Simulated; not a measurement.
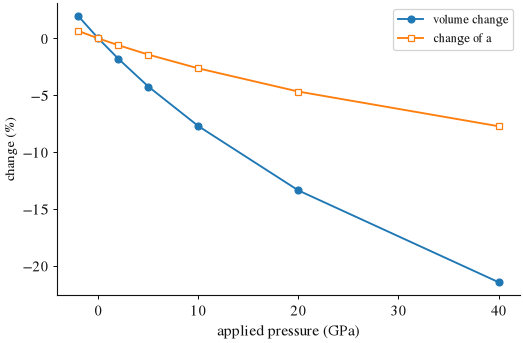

Plotted: volume change and change of a against applied pressure for TiB, space group F-43m (No. 216).

Starting cell:
```
CELL_PARAMETERS angstrom
0.00000 2.45334 2.45334
2.45334 0.00000 2.45334
2.45334 2.45334 0.00000
ATOMIC_POSITIONS crystal
Ti 0.75000 0.75000 0.75000
B 0.00000 0.00000 0.00000
```

How it was computed, with an electronic-structure code: volume, enthalpy and cell of a crystal along a series of hydrostatic pressures at zero temperature, keeping its symmetry; changes are against the given cell; the k mesh follows the cell and the gap; plane waves with PAW datasets, Γ-centred k mesh. Level: PBEsol, no spin polarisation.

- wave cutoff: 420 eV
- occupations: Gaussian
- k mesh at zero pressure: 14×14×14
- smearing width at zero pressure: 0.1 eV

The change of b equals the change of a; the change of c equals the change of a.

How does the volume change vary with applied pressure?

It falls from 1.96 % at applied pressure −2 GPa to −21.45 % at 40 GPa.

What does the change of a do across the range?

It falls from 0.65 % at applied pressure −2 GPa to −7.73 % at 40 GPa.

Is there a gap?

No, the levels on the k mesh show a metal at every point.

Run times: 7 timed runs behind this (inputs of 2 atoms) needed 7.1 to 18 s of wall time each (median 10 s), on one thread of Arm Neoverse V2. Of these: PBEsol cell relaxation, 7.1 s. Launch command: `dft run input.yaml --threads 1 --pin off --max-ram 2560MiB --backend cpu --events-out ev --progress --plain --runs-dir out`. The hosts were shared with other jobs. The program was a development build.
